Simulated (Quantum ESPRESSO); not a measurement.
# TiO2 (Imma) in Quantum ESPRESSO: reference runs

Aim: a first look at TiO2 with PBE, on the cell as given and on a disturbed one.

Program: Quantum ESPRESSO 7.5. These are calculated values, not measurements. Logs are shortened: lines on timing, memory, paths and dates and some standing lists are left out, and cuts for length are marked.

## Step 1: Starting point

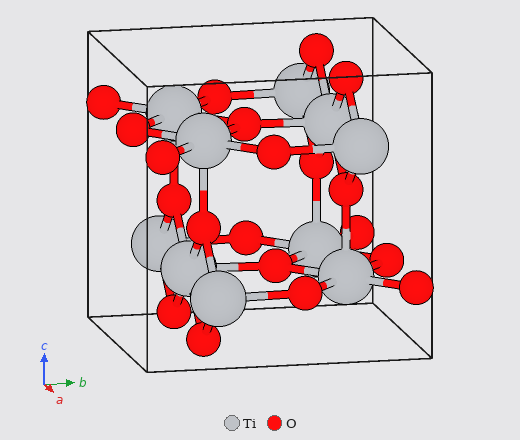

The structure, seen slightly off an axis (titanium light grey, oxygen red).

The cell is a database's computed one.

## Step 2: Single point, PBE

The input, pw.in:

```
&CONTROL
  calculation = 'scf'
  prefix = 'pwscf'
  outdir = './tmp'
  pseudo_dir = './pseudo'
  tprnfor = .true.
  tstress = .true.
  disk_io = 'low'
/
&SYSTEM
  ibrav = 0
  nat = 12
  ntyp = 2
  ecutwfc = 55
  ecutrho = 440
  nbnd = 62
  occupations = 'smearing'
  smearing = 'fd'
  degauss = 0.00367493
/
&ELECTRONS
  conv_thr = 2.4d-09
  electron_maxstep = 120
  mixing_beta = 0.5
/
ATOMIC_SPECIES
Ti    47.8670 ti_pbe_v1.4.uspp.F.UPF
O     15.9990 O.pbe-n-kjpaw_psl.0.1.UPF
CELL_PARAMETERS angstrom
  -2.9731600000    3.2873690000    3.2874020000
   2.9731600000   -3.2873690000    3.2874020000
   2.9731600000    3.2873690000   -3.2874020000
ATOMIC_POSITIONS crystal
Ti     0.0000000000    0.5000000000    0.0000000000
Ti     0.0000000000    0.0000000000    0.5000000000
Ti     0.4952450000    0.2452450000    0.2500000000
Ti     0.5047550000    0.7547550000    0.7500000000
O      0.6950810000    0.6952300000    0.5001490000
O      0.6950810000    0.1949320000    0.9998510000
O      0.8045160000    0.7496170000    0.0548990000
O      0.1947180000    0.7496170000    0.4451010000
O      0.8052820000    0.2503830000    0.5548990000
O      0.3049190000    0.8050680000    0.0001490000
O      0.1954840000    0.2503830000    0.9451010000
O      0.3049190000    0.3047700000    0.4998510000
K_POINTS automatic
6 6 6 0 0 0
```

The input, pp_density.in:

```
&INPUTPP
  prefix = 'pwscf'
  outdir = './tmp'
  filplot = 'density.dat'
  plot_num = 0
/
&PLOT
  nfile = 1
  filepp(1) = 'density.dat'
  iflag = 3
  output_format = 6
  fileout = 'density.cube'
/
```

The input, pp_potential.in:

```
&INPUTPP
  prefix = 'pwscf'
  outdir = './tmp'
  filplot = 'potential.dat'
  plot_num = 11
/
&PLOT
  nfile = 1
  filepp(1) = 'potential.dat'
  iflag = 3
  output_format = 6
  fileout = 'potential.cube'
/
```

Potentials or basis: SSSP 1.3 efficiency PBE.

The run is started by

```bash
OMP_NUM_THREADS=1 mpirun -n 2 pw.x -nk 2 -in pw.in > pw.out
OMP_NUM_THREADS=1 mpirun -n 1 pp.x -in pp_density.in > pp_density.out
OMP_NUM_THREADS=1 mpirun -n 1 pp.x -in pp_potential.in > pp_potential.out
```

pw.out:

```text
This program is part of the open-source Quantum ESPRESSO suite
     for quantum simulation of materials; please cite
         "P. Giannozzi et al., J. Phys.:Condens. Matter 21 395502 (2009);
         "P. Giannozzi et al., J. Phys.:Condens. Matter 29 465901 (2017);
         "P. Giannozzi et al., J. Chem. Phys. 152 154105 (2020);
     in publications or presentations arising from this work. More details at

     file O.pbe-n-kjpaw_psl.0.1.UPF: wavefunction(s)  2P renormalized
     Message from routine setup:
     using ibrav=0 with symmetry is DISCOURAGED, use correct ibrav instead

     K-points division:     npool     =       2
     Subspace diagonalization in iterative solution of the eigenvalue problem:
     a serial algorithm will be used

     G-vector sticks info
     --------------------
     sticks:   dense  smooth     PW     G-vecs:    dense   smooth      PW
     Sum        3647    1827    575               135329    47835    8419

     Using Slab Decomposition

     bravais-lattice index     =            0
     lattice parameter (alat)  =      10.4284  a.u.
     unit-cell volume          =     867.3136 (a.u.)^3
     number of atoms/cell      =           12
     number of atomic types    =            2
     number of electrons       =        96.00
     number of Kohn-Sham states=           62
     kinetic-energy cutoff     =      55.0000  Ry
     charge density cutoff     =     440.0000  Ry
     scf convergence threshold =      2.4E-09
     mixing beta               =       0.5000
     number of iterations used =            8  plain     mixing
     Exchange-correlation= SLA  PW   PBX  PBC
                           (   1   4   3   4   0   0   0)

     celldm(1)=  10.428393  celldm(2)=   0.000000  celldm(3)=   0.000000
     celldm(4)=   0.000000  celldm(5)=   0.000000  celldm(6)=   0.000000

     crystal axes: (cart. coord. in units of alat)
               a(1) = (  -0.538765   0.595703   0.595709 )
               a(2) = (   0.538765  -0.595703   0.595709 )
               a(3) = (   0.538765   0.595703  -0.595709 )

     reciprocal axes: (cart. coord. in units 2 pi/alat)
               b(1) = ( -0.000000  0.839344  0.839336 )
               b(2) = (  0.928048 -0.000000  0.839336 )
               b(3) = (  0.928048  0.839344  0.000000 )

     PseudoPot. # 1 for Ti read from file:
     ti_pbe_v1.4.uspp.F.UPF
     Pseudo is Ultrasoft + core correction, Zval = 12.0
     Generated by new atomic code, or converted to UPF format
     Using radial grid of  851 points,  6 beta functions with:
                l(1) =   0
                l(2) =   0
                l(3) =   1
                l(4) =   1
                l(5) =   2
                l(6) =   2
     Q(r) pseudized with  6 coefficients,  rinner =    1.000   1.000   1.000
                                                       1.000   1.000

     PseudoPot. # 2 for O  read from file:
     O.pbe-n-kjpaw_psl.0.1.UPF
     Pseudo is Projector augmented-wave + core cor, Zval =  6.0
     Generated using "atomic" code by A. Dal Corso  v.5.0.99 svn rev. 10869
     Shape of augmentation charge: BESSEL
     Using radial grid of 1095 points,  4 beta functions with:
                l(1) =   0
                l(2) =   0
                l(3) =   1
                l(4) =   1
     Q(r) pseudized with 0 coefficients

     atomic species   valence    mass     pseudopotential
     Ti               12.00    47.86700     Ti( 1.00)
     O                 6.00    15.99900     O ( 1.00)

      8 Sym. Ops., with inversion, found ( 4 have fractional translation)

   Cartesian axes

     site n.     atom                  positions (alat units)
         1        Ti     tau(   1) = (   0.2693827  -0.2978516   0.2978546  )
         2        Ti     tau(   2) = (   0.2693827   0.2978516  -0.2978546  )
         3        Ti     tau(   3) = (   0.0000000   0.2978516   0.2921894  )
         4        Ti     tau(   4) = (   0.5387655   0.2978516   0.3035198  )
         5        O      tau(   5) = (   0.2695433   0.2978516   0.5302777  )
         6        O      tau(   6) = (   0.2692222   0.8935548  -0.0654315  )
         7        O      tau(   7) = (  -0.0000000   0.0654070   0.8931075  )
         8        O      tau(   8) = (   0.5387655  -0.0654070   0.2973983  )
         9        O      tau(   9) = (  -0.0000000   0.6611102   0.2983109  )
        10        O      tau(  10) = (   0.2695433  -0.2978516   0.6611407  )
        11        O      tau(  11) = (   0.5387655   0.5302962  -0.2973983  )
        12        O      tau(  12) = (   0.2692222   0.2978516   0.0654315  )

     number of k points=    46  Fermi-Dirac smearing, width (Ry)=  0.0037
                       cart. coord. in units 2pi/alat
        k(    1) = (   0.0000000   0.0000000   0.0000000), wk =   0.0092593
        k(    2) = (   0.1546746   0.1398907   0.0000000), wk =   0.0370370
        k(    3) = (   0.3093492   0.2797814   0.0000000), wk =   0.0370370
        k(    4) = (  -0.4640238  -0.4196721   0.0000000), wk =   0.0185185
        k(    5) = (   0.1546746  -0.0000000   0.1398893), wk =   0.0370370
        k(    6) = (   0.3093492   0.1398907   0.1398893), wk =   0.0740741
[... 38 lines left out ...]
        k(   45) = (  -0.6186984  -0.0000000  -0.0000000), wk =   0.0185185
        k(   46) = (  -0.9280476  -0.8393441  -0.8393357), wk =   0.0092593

     Dense  grid:   135329 G-vectors     FFT dimensions: (  72,  72,  72)

     Smooth grid:    47835 G-vectors     FFT dimensions: (  50,  50,  50)

     Check: negative core charge=   -0.000004

     Initial potential from superposition of free atoms

     starting charge      91.9998, renormalised to      96.0000

     negative rho (up, down):  5.242E-03 0.000E+00
     Starting wfcs are   72 randomized atomic wfcs
     Checking if some PAW data can be deallocated...

     Self-consistent Calculation

     iteration #  1     ecut=    55.00 Ry     beta= 0.50
     Davidson diagonalization with overlap
     ethr =  1.00E-02,  avg # of iterations =  2.0

     negative rho (up, down):  7.751E-03 0.000E+00

     total energy              =    -810.66274963 Ry
     estimated scf accuracy    <       2.63772461 Ry

     iteration #  2     ecut=    55.00 Ry     beta= 0.50
     Davidson diagonalization with overlap
     ethr =  2.75E-03,  avg # of iterations =  4.9
[... 96 lines left out ...]
     iteration # 13     ecut=    55.00 Ry     beta= 0.50
     Davidson diagonalization with overlap
     ethr =  1.15E-10,  avg # of iterations =  4.0

     negative rho (up, down):  4.957E-03 0.000E+00

     End of self-consistent calculation

          k = 0.0000 0.0000 0.0000 (  5985 PWs)   bands (ev):

   -48.2420 -48.2259 -48.2001 -48.1930 -24.7541 -24.7481 -24.5369 -24.5356
   -24.4099 -24.4023 -24.3965 -24.3912 -24.3905 -24.3876 -24.3485 -24.3191
    -9.3555  -8.2303  -8.1173  -8.1172  -7.8536  -7.8525  -7.5642  -7.5624
     3.0800   3.5256   3.9954   4.1598   4.1605   4.2459   4.2487   5.0144
     5.0146   5.2770   5.2784   6.0052   6.0078   6.2014   6.2041   6.8048
     7.4907   7.4971   8.0264   8.0354   8.0356   8.2642   8.2658   8.7062
    10.5359  10.8157  11.0776  11.1314  11.1547  11.2393  11.2627  11.8340
    11.8424  11.8593  11.8746  12.9007  13.1323  14.3979
[... 399 lines left out ...]
   -48.2213 -48.2189 -48.2117 -48.2094 -24.5586 -24.5526 -24.5445 -24.5389
   -24.4873 -24.4803 -24.4793 -24.4723 -24.3848 -24.3816 -24.3803 -24.3776
    -8.7707  -8.3307  -8.2620  -7.9554  -7.9029  -7.8931  -7.8343  -7.8066
     3.8916   3.9195   4.0413   4.1530   4.2296   4.2633   4.5167   4.7422
     4.9602   5.4490   5.8350   5.9890   6.1328   6.5551   6.8262   6.8666
     6.9687   6.9913   7.0499   7.2394   7.3211   7.3398   7.5521   8.2879
    10.8491  11.2604  11.3113  11.3796  11.4366  11.5192  11.5703  11.7318
    11.7986  11.9037  12.0120  12.6278  13.6275  14.1858

          k =-0.3093 0.0000 0.0000 (  5969 PWs)   bands (ev):

   -48.2319 -48.2174 -48.2095 -48.2024 -24.6525 -24.6467 -24.5096 -24.5084
   -24.4597 -24.4550 -24.4501 -24.4284 -24.3856 -24.3831 -24.3776 -24.3765
    -9.0891  -8.0869  -8.0762  -8.0750  -8.0085  -8.0080  -7.6822  -7.6808
     3.4602   3.8067   4.1331   4.1357   4.1781   4.1832   4.3063   4.7750
     4.7774   5.5011   5.5023   6.0674   6.4438   6.4468   6.6738   6.6744
     7.0540   7.2241   7.2287   7.7353   7.7364   7.7608   7.7610   8.5685
    10.9233  11.0343  11.0840  11.4600  11.4623  11.5846  11.5946  11.6000
    11.6148  11.6767  11.6852  12.9171  13.2754  14.4684

          k =-0.0000-0.0000 0.5596 (  5962 PWs)   bands (ev):
[... 67 lines left out ...]
   -48.2375 -48.2303 -48.2002 -48.1931 -24.7547 -24.7487 -24.5473 -24.5461
   -24.4080 -24.4005 -24.3953 -24.3899 -24.3839 -24.3812 -24.3365 -24.3309
    -8.7195  -8.7179  -8.0333  -8.0332  -7.9585  -7.9574  -7.6828  -7.6810
     3.3181   3.3203   4.3532   4.3577   4.9503   4.9504   5.1285   5.1290
     5.1619   5.1621   5.9422   5.9437   5.9743   5.9798   6.4786   6.4834
     6.6062   6.6115   7.3072   7.3085   7.4466   7.4490   7.6525   7.6566
    10.5645  10.5725  11.1739  11.1758  11.5818  11.5831  11.8187  11.8334
    12.2602  12.2693  12.4294  12.4336  13.9934  13.9990

     the Fermi energy is     9.5943 ev

!    total energy              =    -811.85366618 Ry
     estimated scf accuracy    <          3.7E-10 Ry
     smearing contrib. (-TS)   =      -0.00000000 Ry
     internal energy E=F+TS    =    -811.85366618 Ry

     The total energy is F=E-TS. E is the sum of the following terms:
     one-electron contribution =    -255.14328144 Ry
     hartree contribution      =     174.01533014 Ry
     xc contribution           =    -131.48798094 Ry
     ewald contribution        =    -523.11573175 Ry
     one-center paw contrib.   =     -76.12200220 Ry

     convergence has been achieved in  13 iterations

     negative rho (up, down):  4.957E-03 0.000E+00

     Forces acting on atoms (cartesian axes, Ry/au):

     atom    1 type  1   force =     0.00000000    0.00000000    0.00000000
     atom    2 type  1   force =     0.00000000   -0.00000000    0.00000000
     atom    3 type  1   force =     0.00000000    0.00000000    0.00059505
     atom    4 type  1   force =    -0.00000000    0.00000000   -0.00059505
     atom    5 type  2   force =     0.00091307    0.00000000   -0.00185402
     atom    6 type  2   force =    -0.00091307    0.00000000   -0.00185402
     atom    7 type  2   force =     0.00000000    0.00226735    0.00072390
     atom    8 type  2   force =     0.00000000   -0.00226735    0.00072390
     atom    9 type  2   force =     0.00000000    0.00226735   -0.00072390
     atom   10 type  2   force =     0.00091307   -0.00000000    0.00185402
     atom   11 type  2   force =     0.00000000   -0.00226735   -0.00072390
     atom   12 type  2   force =    -0.00091307   -0.00000000    0.00185402

     Total force =     0.006360     Total SCF correction =     0.000013

     Computing stress (Cartesian axis) and pressure

     negative rho (up, down):  4.957E-03 0.000E+00
          total   stress  (Ry/bohr**3)                   (kbar)     P=      -16.48
  -0.00014867  -0.00000000  -0.00000000          -21.87       -0.00       -0.00
  -0.00000000  -0.00009686  -0.00000000           -0.00      -14.25       -0.00
  -0.00000000  -0.00000000  -0.00009061           -0.00       -0.00      -13.33

=------------------------------------------------------------------------------=
   JOB DONE.
=------------------------------------------------------------------------------=
```

Wall time 3.3 min (2 MPI ranks of Intel Xeon Platinum 8488C (Sapphire Rapids), shared host); peak memory 0.9 GiB.

What came out:

| Quantity | Value |
| --- | --- |
| Free energy | -11045.8318 eV |
| Pressure | -1.6 GPa |
| Largest force | 0.061 eV/Å |
| Band gap on the k mesh | 1.83 eV |

Forces in eV/Å, atoms in the order of the input:
```
Ti   0.000  0.000  0.000
Ti   0.000  0.000  0.000
Ti   0.000  0.000  0.015
Ti   0.000  0.000 -0.015
O    0.023  0.000 -0.048
O   -0.023  0.000 -0.048
O    0.000  0.058  0.019
O    0.000 -0.058  0.019
O    0.000  0.058 -0.019
O    0.023  0.000  0.048
O    0.000 -0.058 -0.019
O   -0.023  0.000  0.048
```

Stress tensor (GPa, compression positive):
```
-2.19  0.00  0.00
 0.00 -1.42  0.00
 0.00  0.00 -1.33
```

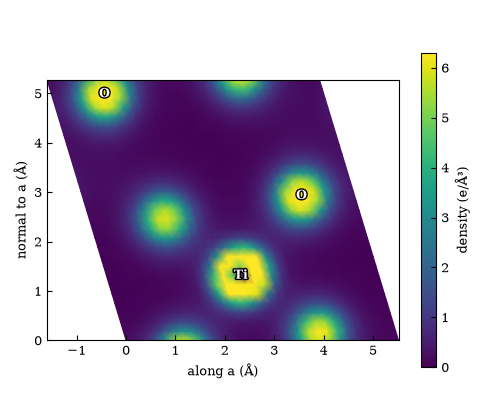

Electron density as the program wrote it (valence pseudo-density) in the ac plane at y = 0.245 (fractional), which holds Ti and O.

(Continued in part 2 of 2.)
